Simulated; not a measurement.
# Run report: Zn6NO6, nudged elastic band (part 1 of 3)

The run: nudged elastic band of Zn6NO6 (defect cell, 13 atoms in the cell). Method and program: DFT PBE, scalar-relativistic, plane waves, PAW.

The structure derives from a Materials Project entry. The run did not end well. It belongs to a series of runs on one base structure; here: climbing-image band for the jump of N by 2.65 A.

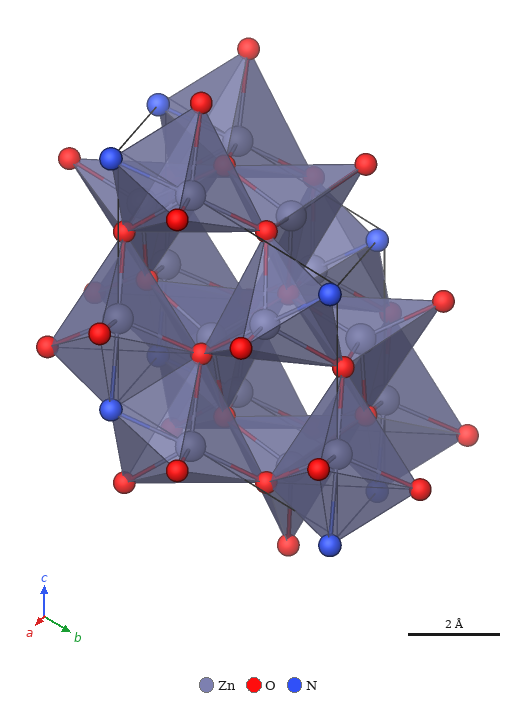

Fig. 1: The starting structure (polyhedral view of the cell of the calculation, seen slightly off an axis; polyhedra are completed across the faces of the cell).

What the run reported

| quantity | value |
| --- | --- |
| outcome | stopped at the time limit |
| highest image above the start (band not converged) | 0.821 eV |
| highest image above the end | 0.821 eV |
| hardware | 4 threads of Arm Neoverse V2, 24 GiB of memory available, shared host |
| wall time | 61 min (CPU time 1.5 h) |
| peak memory | 1.8 GiB |

What went wrong

The run was cut off by its time limit, so the output is incomplete.

Input file
```yaml
crystal:
  lattice:
    - [0.0, 0.0, 5.2932332175]
    - [-4.9190861938, -2.8400357381, 0.0]
    - [4.9190861938, -2.8400357382, 0.0]
  atoms:
    - { symbol: Zn, position: [0.4993460338, 0.3178829494, 0.3178839378] }
    - { symbol: Zn, position: [0.4993423332, 1.0000002479, 0.682116195] }
    - { symbol: Zn, position: [0.4993410279, 0.6821161808, 9.936e-07] }
    - { symbol: Zn, position: [0.0018720529, 0.3301887509, 0.9999982122] }
    - { symbol: Zn, position: [0.0018717164, -6.02e-07, 0.3301878056] }
    - { symbol: Zn, position: [0.0018627868, 0.6698068219, 0.6698056338] }
    - { symbol: O, position: [0.8716462761, 0.3511929225, 0.351192022], spin: 0.17 }
    - { symbol: O, position: [0.8716418812, 0.9999997521, 0.6488014182], spin: 0.17 }
    - { symbol: O, position: [0.8716409649, 0.6488020987, -9.936e-07], spin: 0.17 }
    - { symbol: O, position: [0.3938447491, 0.3543243903, 1.0000021424], spin: 0.18 }
    - { symbol: O, position: [0.3938437789, 1.353e-06, 0.3543248301], spin: 0.18 }
    - { symbol: O, position: [0.3938493275, 0.645674358, 0.6456749749], spin: 0.18 }
    - { symbol: "N", position: [0.1541388026, -3.5334e-06, -5.3246e-06], spin: 1.6 }
basis:
  ecutwfc: 420
  xc_grid: 2
kpoints:
  mp_grid: { grid: [3, 3, 3], shift: [0.0, 0.0, 0.0] }
hamiltonian:
  xc: pbe
scf:
  occupations: { method: gaussian, width: 0.02 }
output:
  forces: true
magnetization:
  spin_polarized: true
neb:
  images: 5
  f_tol: 0.05
  max_iterations: 70
  order_check: false
  final_atoms:
    - { symbol: Zn, position: [0.5018720529, 0.3301905387, 0.3301887509] }
    - { symbol: Zn, position: [0.5018627868, 1.000001188, 0.6698068219] }
    - { symbol: Zn, position: [0.5018717164, 0.6698115925, -6.02e-07] }
    - { symbol: Zn, position: [-0.0006576668, 0.3178840528, 1.0000002479] }
    - { symbol: Zn, position: [-0.0006539662, -9.884e-07, 0.3178829494] }
    - { symbol: Zn, position: [-0.0006589721, 0.6821151873, 0.6821161808] }
    - { symbol: O, position: [0.8938447491, 0.3543222479, 0.3543243903] }
    - { symbol: O, position: [0.8938493275, 0.999999383, 0.645674358] }
    - { symbol: O, position: [0.8938437789, 0.6456765229, 1.353e-06] }
    - { symbol: O, position: [0.3716418812, 0.3511983339, 0.9999997521] }
    - { symbol: O, position: [0.3716462761, 9.005e-07, 0.3511929225] }
    - { symbol: O, position: [0.3716409649, 0.6488030923, 0.6488020987] }
    - { symbol: "N", position: [-0.3458611974, 1.7913e-06, -3.5334e-06] }
```

Run as:
```bash
dft run input.yaml --threads 4 --pin off --max-ram 8192MiB --backend cpu --events-out ev --progress --plain --runs-dir out
```

What the program printed
```
Warning: neb: disabling space-group detection — the band's intermediate images generally break the endpoint symmetry, so no spatial operation reduces the k-mesh or symmetrises the density, except that a semilocal band can use its path's symmetry ahead of convergence; time reversal is kept, so that k and −k are solved as one point where they differ and the mesh holds both, and exact exchange and, on two spinor components, a DFT+U term hold to it where the run has them: on two components no moment then forms, and a state that bears one, which a typed moment (crystal.atoms[].spin; refused beside efield: under a hybrid functional) reaches, can lie lower, under hf by electronvolts; crystal.symmetry.detect: false (a key that needs symmetry detection or time reversal refuses this as the deck is read) with time_reversal: false beside it drops time reversal too
Engine: dft, aarch64-unknown-linux-gnu
Pseudopotentials: kind: paw
Pseudopotential: Zn, paw, valence charge 12, recommended cutoff 420 eV (normal), Zn.paw
Pseudopotential: O, paw, valence charge 6, recommended cutoff 420 eV (normal), O.paw
Pseudopotential: N, paw, valence charge 5, recommended cutoff 420 eV (normal), N.paw
Functional definition: PBE
  parameter kappa = 0.804
  parameter beta = 0.06672455060314922
  exchange = pbe_x(kappa = kappa, mu = beta*pi^2/3)
  correlation = pbe_c(beta = beta)
parallel-image band execution: 4 concurrent image workers
NEB image 0
Crystal: 13 atoms, lattice volume = 147.897 Å³
Basis set: ecut = 420 eV, 2885 PW (Γ), exchange–correlation on 72×80×80 points (8 copies of the dense FFT grid, shifted against one another)
Bands: 71, of which v1, the nominal top of the filled ones, is band 57 counted from 1 (56 counted from 0)
Symmetry: 1 space group operations
k-points: 14 of 27 (time reversal used)
Non-local potential: Zn, projectors of the file, l = 0: 2, l = 1: 2, l = 2: 3, l = 3: 1
Non-local potential: O, projectors of the file, l = 0: 2, l = 1: 2, l = 2: 1
Non-local potential: N, projectors of the file, l = 0: 2, l = 1: 2, l = 2: 1
PAW form: soft (Blöchl's): semilocal exchange-correlation on the pseudo side does not see the compensation charge
PAW one-centre angular grid: Zn, 590 points (default); XC on 64 Gauss nodes
PAW one-centre angular grid: O, 110 points (default); XC on 64 Gauss nodes
PAW one-centre angular grid: N, 110 points (default); XC on 64 Gauss nodes
Initial density: superposition of atomic densities (chi_scale 0.1, normalization cell, long waves kept (reshape's long-wave potential 0.02 eV rms))
Starting moments: Σ|m| = 2.65 μB on 7 of 13 sites
Initial wavefunctions: pseudopotential atomic-orbital guess
Functional: x = pbe(κ = 0.804, μ = 0.2195149727645171), c = pbe(β = 0.06672455060314922)
SCF iter   1: F=—  HF=-23701.251670 eV  |F-HF|=—  |Δ(HF+E_count)|=         —  Δρ=5.32e-2 (↑5.32e-2 ↓4.83e-2)  dr2=7.75e0  dr2_m=1.91e-1  M=3.000 μB ∫|m|=3.060 μB  β_m=1.00  ethr=3.10e-3  ⟨swp⟩=5.9  Hψ=7263  notcnv=0  defer=14
preconditioner: auto → Resta (q_TF=auto, 2.609 Å⁻¹)  ε∞=6.5  [insulator: Δε(μ)=0.540 eV  Ē_g=13.789 eV  σ=0.020 eV  W_gap=1.00  n_scr=46 (ndim 8)  ℏωp=32.5 eV  f_vac=0.003  D(μ)=0.00/eV (n_scr^D=0)  ε∞_Penn≈6.5]
spin=Collinear: Resta preconditioning applied to the charge; magnetization (m = ρ↑ − ρ↓) channel mixes plain (no charge-response kernel on spin).
SCF iter   2: F=—  HF=-23699.382137 eV  |F-HF|=—  |Δ(HF+E_count)|=    1.87e0  Δρ=2.68e-2 (↑2.68e-2 ↓2.48e-2)  dr2=2.35e0  dr2_m=1.00e-2  M=3.000 μB ∫|m|=3.116 μB  β_m=0.30  ethr=3.10e-3  ⟨swp⟩=2.0  Hψ=3803  notcnv=0  defer=264
SCF iter   3: F=—  HF=-23698.749551 eV  |F-HF|=—  |Δ(HF+E_count)|=   6.33e-1  Δρ=8.22e-3 (↑8.22e-3 ↓7.15e-3)  dr2=2.88e-1  dr2_m=8.04e-3  M=3.000 μB ∫|m|=3.117 μB  β_m=0.30  ethr=2.08e-3  ⟨swp⟩=2.0  Hψ=3227  notcnv=0  defer=264
SCF iter   4: F=—  HF=-23698.646617 eV  |F-HF|=—  |Δ(HF+E_count)|=   1.03e-1  Δρ=4.21e-3 (↑2.97e-3 ↓4.21e-3)  dr2=4.36e-2  dr2_m=4.58e-3  M=3.000 μB ∫|m|=3.120 μB  β_m=0.30  ethr=2.55e-4  ⟨swp⟩=2.0  Hψ=3254  notcnv=0  defer=264
SCF iter   5: F=—  HF=-23698.704397 eV  |F-HF|=—  |Δ(HF+E_count)|=   5.78e-2  Δρ=4.60e-3 (↑2.37e-3 ↓4.60e-3)  dr2=2.84e-2  dr2_m=3.29e-3  M=3.000 μB ∫|m|=3.122 μB  β_m=0.30  ethr=3.85e-5  ⟨swp⟩=2.0  Hψ=3252  notcnv=0  defer=264
SCF iter   6: F=—  HF=-23698.711866 eV  |F-HF|=—  |Δ(HF+E_count)|=   7.47e-3  Δρ=1.97e-3 (↑1.10e-3 ↓1.97e-3)  dr2=3.90e-3  dr2_m=1.92e-3  M=3.000 μB ∫|m|=3.125 μB  β_m=0.30  ethr=2.51e-5  ⟨swp⟩=3.0  Hψ=3614  notcnv=0  defer=264
Mixer restart at iter 6: flushing history
spin-set hold released at iteration 6 (site moments contracting): the magnetisation degrees of freedom join the quasi-Newton model from the next iteration; the mixer history was flushed
SCF iter   7: F=—  HF=-23698.712181 eV  |F-HF|=—  |Δ(HF+E_count)|=   3.15e-4  Δρ=1.58e-3 (↑8.36e-4 ↓1.58e-3)  dr2=2.92e-3  dr2_m=1.04e-3  M=3.000 μB ∫|m|=3.127 μB  β_m=0.58  ethr=3.45e-6  ⟨swp⟩=2.2  Hψ=3024  notcnv=0  defer=264
SCF iter   8: F=—  HF=-23698.714661 eV  |F-HF|=—  |Δ(HF+E_count)|=   2.48e-3  Δρ=4.83e-4 (↑4.77e-4 ↓4.83e-4)  dr2=5.99e-4  dr2_m=4.93e-5  M=3.000 μB ∫|m|=3.133 μB  β_m=0.52  ethr=2.58e-6  ⟨swp⟩=2.0  Hψ=3278  notcnv=0  defer=264
SCF iter   9: F=—  HF=-23698.714701 eV  |F-HF|=—  |Δ(HF+E_count)|=   4.04e-5  Δρ=1.79e-4 (↑1.79e-4 ↓1.74e-4)  dr2=8.31e-5  dr2_m=1.57e-5  M=3.000 μB ∫|m|=3.134 μB  β_m=0.76  ethr=5.30e-7  ⟨swp⟩=2.0  Hψ=3251  notcnv=0  defer=264
SCF iter  10: F=—  HF=-23698.714901 eV  |F-HF|=—  |Δ(HF+E_count)|=   1.99e-4  Δρ=9.62e-5 (↑7.48e-5 ↓9.62e-5)  dr2=3.70e-5  dr2_m=5.45e-7  M=3.000 μB ∫|m|=3.135 μB  β_m=0.72  ethr=7.36e-8  ⟨swp⟩=2.0  Hψ=3288  notcnv=0  defer=264
SCF iter  11: F=—  HF=-23698.714905 eV  |F-HF|=—  |Δ(HF+E_count)|=   4.19e-6  Δρ=4.83e-5 (↑3.28e-5 ↓4.83e-5)  dr2=8.05e-6  dr2_m=1.51e-7  M=3.000 μB ∫|m|=3.135 μB  β_m=0.70  ethr=3.28e-8  ⟨swp⟩=2.0  Hψ=3265  notcnv=0  defer=264
SCF iter  12: F=—  HF=-23698.714907 eV  |F-HF|=—  |Δ(HF+E_count)|=   2.61e-6  Δρ=1.82e-5 (↑1.70e-5 ↓1.82e-5)  dr2=2.13e-6  dr2_m=1.12e-8  M=3.000 μB ∫|m|=3.135 μB  β_m=0.80  ethr=7.12e-9  ⟨swp⟩=2.0  Hψ=3110  notcnv=0  defer=264
SCF iter  13: F=—  HF=-23698.714910 eV  |F-HF|=—  |Δ(HF+E_count)|=   2.24e-6  Δρ=7.73e-6 (↑7.24e-6 ↓7.73e-6)  dr2=3.46e-7  dr2_m=1.18e-9  M=3.000 μB ∫|m|=3.135 μB  β_m=0.82  ethr=1.88e-9  ⟨swp⟩=2.0  Hψ=3139  notcnv=0  defer=264
SCF iter  14: F=—  HF=-23698.714910 eV  |F-HF|=—  |Δ(HF+E_count)|=   3.27e-7  Δρ=7.17e-6 (↑5.47e-6 ↓7.17e-6)  dr2=1.97e-7  dr2_m=3.74e-9  M=3.000 μB ∫|m|=3.135 μB  β_m=0.67  ethr=8.85e-11  ⟨swp⟩=4.1  Hψ=6750  notcnv=0
SCF iter  15: F=-23698.714910 eV  HF=-23698.714910 eV  |F-HF|=4.13e-9  |Δ(HF+E_count)|=   2.31e-8  Δρ=1.44e-6 (↑1.14e-6 ↓1.44e-6)  dr2=5.06e-9  dr2_m=7.01e-10  M=3.000 μB ∫|m|=3.135 μB  ethr=8.85e-11  ⟨swp⟩=2.1  Hψ=6824  notcnv=0
SCF 1 converged in 15 iterations: F = -23698.714910 eV  dr2 = 5.06e-9
  greatest PAW one-centre occupation: 0.989 electrons in one spin orbital (limit 2), on the Zn atom at site 4 (counted from 0), in its partial waves of l = 2
NSCF: frozen V_eff on 14 k-points
NEB image 6
```
